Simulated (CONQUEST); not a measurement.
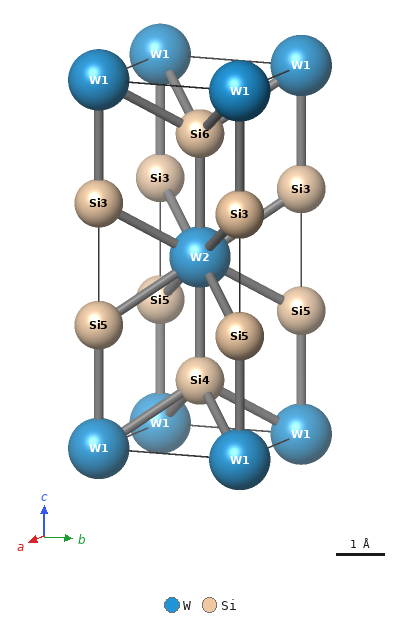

**Figure 1.** The structure as given in the input (ball-and-stick view of the cell of the calculation, seen slightly off an axis; atoms are numbered from 1 in the order of the input). An atom can appear more than once, as a periodic image.

**WSi$_{2}$: single-point calculation at one volume of an equation of state**

The run: single-point calculation at one volume of an equation of state of WSi$_{2}$ (I4/mmm, 6 atoms in the cell). Method and program: Kohn-Sham DFT of a periodic cell, PBEsol, PseudoDojo NC PBEsol, no spin polarisation (CONQUEST 1.3).

The structure derives from an entry of the Crystallography Open Database. It belongs to a series of runs on one base structure; here: volume scaled by 1.0.

The program's output:
```
Simulation cell dimensions:     6.0732 a0 x     6.0732 a0 x    14.7964 a0

      Atomic coordinates (a0)
         Atom         X         Y         Z  Species
            1    0.0000    0.0000    0.0000        1
            2    3.0366    3.0366    7.3982        1
            3    0.0000    0.0000    9.8440        2
            4    3.0366    3.0366    2.4458        2
            5    0.0000    0.0000    4.9523        2
            6    3.0366    3.0366   12.3505        2

         Monkhorst-Pack mesh:   8 x   8 x   4 gamma-centred
        This calculation includes non-local pseudopotentials,
         with a maximum core radius of      7.87260436

    Job title: Si2W
    Job to be run: static calculation

    Ground state search:
      Support functions represented with PAO basis
      1:1 PAO to SF mapping
      Non-spin-polarised electrons
      Solving for the K matrix using diagonalisation
      Using Fermi-Dirac smearing

    Integration grid size:     32 x   32 x   80

    Integration grid spacing:  0.190 a0 x 0.190 a0 x 0.185 a0

    Number of species:  2
    --------------------------------------------------------
    |   #  mass (au)  Charge (e)  SF Rad (a0)  NSF  Label  |
    --------------------------------------------------------
    |   1    183.850      14.000        8.161   19  W      |
    |   2     28.090       4.000        7.402   13  Si     |
    --------------------------------------------------------
          SCF tolerance:                 0.00000100
          SCF iterations:               100

    LibXC version:  6. 2. 2
    Using the GGA functional Perdew, Burke & Ernzerhof SOL
    Using the GGA functional Perdew, Burke & Ernzerhof SOL

           radial cut-off to be used is taken to be max PAO cut-off radius for this species:    7.872604

           greatest ang. mom. for making density from PAOs:  2

           radial cut-off to be used is taken to be max PAO cut-off radius for this species:    7.035999

           greatest ang. mom. for making density from PAOs:  2
    Minimum blocs/proc is     1280. Maximum blocs/proc is     1280
    set_atom_dens: In set_atomic_density, electrons :      44.000000000000
 matrix_size & matrix_size_padH =           90          90

    Screened ion int: energy:    -116.383219904160 Ha

    new_SC_potl: Starting.  Tolerance:  0.10000E-05

    PulayMixSC: Starting Pulay mixing, A_up =  0.500 A_dn =  0.500
    PulayMixSC: Spin non-polarised calculation.
          Harris-Foulkes Energy            :      -168.648730403361583 Ha
          GroundState Energy (E-(1/2)TS)   :      -168.648788877708029 Ha
          Free Energy (E-TS)               :      -168.648847352054446 Ha
          DFT Total Energy                 :      -168.635369450548239 Ha
          Total number of electrons        :        43.999999999998238
    PulayMixSC: Pulay iteration     1 residual:              0.20270E-02
          Harris-Foulkes Energy            :      -168.639794647621926 Ha
          GroundState Energy (E-(1/2)TS)   :      -168.639851911747570 Ha
          Free Energy (E-TS)               :      -168.639909175873214 Ha
          DFT Total Energy                 :      -168.637957580322592 Ha
          Total number of electrons        :        44.000025549663142
    PulayMixSC: Pulay iteration     2 residual:              0.91416E-03
          Harris-Foulkes Energy            :      -168.638248337903065 Ha
          GroundState Energy (E-(1/2)TS)   :      -168.638306384354735 Ha
          Free Energy (E-TS)               :      -168.638364430806377 Ha
          DFT Total Energy                 :      -168.638220361876677 Ha
          Total number of electrons        :        44.000048352808662
    PulayMixSC: Pulay iteration     3 residual:              0.12239E-03
          Harris-Foulkes Energy            :      -168.638240402546074 Ha
          GroundState Energy (E-(1/2)TS)   :      -168.638298450218088 Ha
          Free Energy (E-TS)               :      -168.638356497890072 Ha
          DFT Total Energy                 :      -168.638212333681054 Ha
          Total number of electrons        :        44.000051925601674
    PulayMixSC: Pulay iteration     4 residual:              0.45511E-04
          Harris-Foulkes Energy            :      -168.638234598533131 Ha
          GroundState Energy (E-(1/2)TS)   :      -168.638292639978658 Ha
          Free Energy (E-TS)               :      -168.638350681424157 Ha
          DFT Total Energy                 :      -168.638223474688061 Ha
          Total number of electrons        :        44.000052693955404
    PulayMixSC: Pulay iteration     5 residual:              0.26204E-04
          Harris-Foulkes Energy            :      -168.638232190564366 Ha
          GroundState Energy (E-(1/2)TS)   :      -168.638290206787929 Ha
          Free Energy (E-TS)               :      -168.638348223011491 Ha
          DFT Total Energy                 :      -168.638232188114216 Ha
          Total number of electrons        :        44.000052362067208
    PulayMixSC: Pulay iteration     6 residual:              0.13609E-05
          Harris-Foulkes Energy            :      -168.638231982759578 Ha
          GroundState Energy (E-(1/2)TS)   :      -168.638290001383979 Ha
          Free Energy (E-TS)               :      -168.638348020008408 Ha
          DFT Total Energy                 :      -168.638231981662614 Ha
          Total number of electrons        :        44.000053445890188
    PulayMixSC: Pulay iteration     7 residual:              0.50388E-06
    PulayMixSC: Reached SCF tolerance of  0.50388E-06 after      7 iterations
      | Number of electrons      =        44.000053
      |* band energy as 2Tr[K.H] =       -42.903942440580167 Ha
      |  screened ion-ion energy =      -116.383219904159617 Ha
      |  Ha correction           =         0.345706841379314 Ha
      |  XC correction           =        -9.696775991573377 Ha
      | GS Energy as E-(1/2)TS   =      -168.638290001383979 Ha
      | Free Energy as E-TS      =      -168.638348020008408 Ha
      |* Harris-Foulkes energy   =      -168.638231982759578 Ha
      |* DFT total energy        =      -168.638231981662614 Ha
      |  estimated accuracy      =        -0.000000001096964 Ha

    force: Forces on atoms (Ha/a0)
    force:  Atom   X              Y              Z
    force:     1  -0.0000000000  -0.0000000000  -0.0000000000
    force:     2   0.0000000000   0.0000000000   0.0000000000
    force:     3   0.0000000000   0.0000000000   0.0006754454
    force:     4   0.0000000000   0.0000000000   0.0006754454
    force:     5   0.0000000000   0.0000000000  -0.0006754454
    force:     6   0.0000000000   0.0000000000  -0.0006754454

    force: Maximum force :        0.00067545(Ha/a0) on atom         3 in z direction
    force: Force Residual:        0.00055150 Ha/a0
    force: Total stress:         -1.59320329     0.00000000     0.00000000 GPa
                             0.00000000    -1.59320329     0.00000000
                             0.00000000     0.00000000    -1.92040486
    force: Average pressure:      1.70227048 GPa

    force: Finished force
    get_E_and_F: Change in energy during last step of electronic optimisation:  0.20780E-06

    BIBLIOGRAPHY: Please consider citing the following references in the conquest.bib file

    CONQUEST:         Bowler2002pt, Miyazaki2004, Nakata2020
    Basis:            Bowler2019
    DM:               Bowler:2006xr
    Pseudopotentials: Hamann2013, Bowler2019
    XC references from LibXC:
```

File coords.dat:
```
    6.0732018193     0.0000000000     0.0000000000
    0.0000000000     6.0732018193     0.0000000000
    0.0000000000     0.0000000000    14.7963665832
6
  0.0000000000   0.0000000000   0.0000000000 1 T T T
  0.5000000000   0.5000000000   0.5000000000 1 T T T
  0.0000000000   0.0000000000   0.6653000000 2 T T T
  0.5000000000   0.5000000000   0.1653000000 2 T T T
  0.0000000000   0.0000000000   0.3347000000 2 T T T
  0.5000000000   0.5000000000   0.8347000000 2 T T T
```

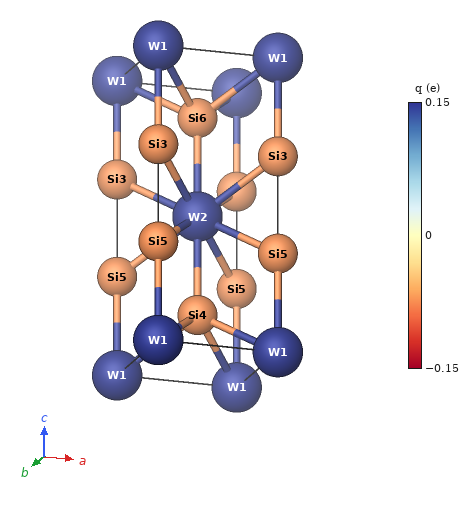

**Figure 2.** Mulliken charges, as the colour of each atom (ball-and-stick view of the cell of the calculation, seen at an oblique angle; atoms are numbered from 1 in the order of the input). By element: W +0.15 and Si −0.07 e.

This output came from the following input.

Input:
```
IO.Title Si2W
IO.Coordinates coords.dat
IO.FractionalAtomicCoords T
IO.Iprint 2
IO.Iprint_init 1
General.NumberOfSpecies 2
General.PseudopotentialType hamann
AtomMove.TypeOfRun static
AtomMove.FullStress T
Grid.PointsAlongX 32
Grid.PointsAlongY 32
Grid.PointsAlongZ 80
DM.SolutionMethod diagon
Diag.MPMesh T
Diag.GammaCentred T
Diag.MPMeshX 8
Diag.MPMeshY 8
Diag.MPMeshZ 4
Diag.kT 0.00183747
minE.SCTolerance 1e-6
SC.MaxIters 100
IO.AtomChargeOutput T
%block ChemicalSpeciesLabel
1 183.850 W
2 28.090 Si
%endblock
```

Command:
```bash
OMP_NUM_THREADS=1 Conquest
```

Key numbers:

```tsv
quantity	value
outcome	converged
space group (tolerance 0.01 Å)	I4/mmm (139)
electrons treated	44
free energy	−4588.8832 eV
gap on the k-point mesh	none (metallic)
pressure	1.70 GPa
largest force (length of the vector)	0.035 eV/Å
hardware	1 thread of Intel Xeon (Sapphire Rapids), 32 GiB of memory available, shared host
wall time	2.7 min
peak memory	1.1 GiB
```

Spin–orbit coupling is left out, which matters for W.
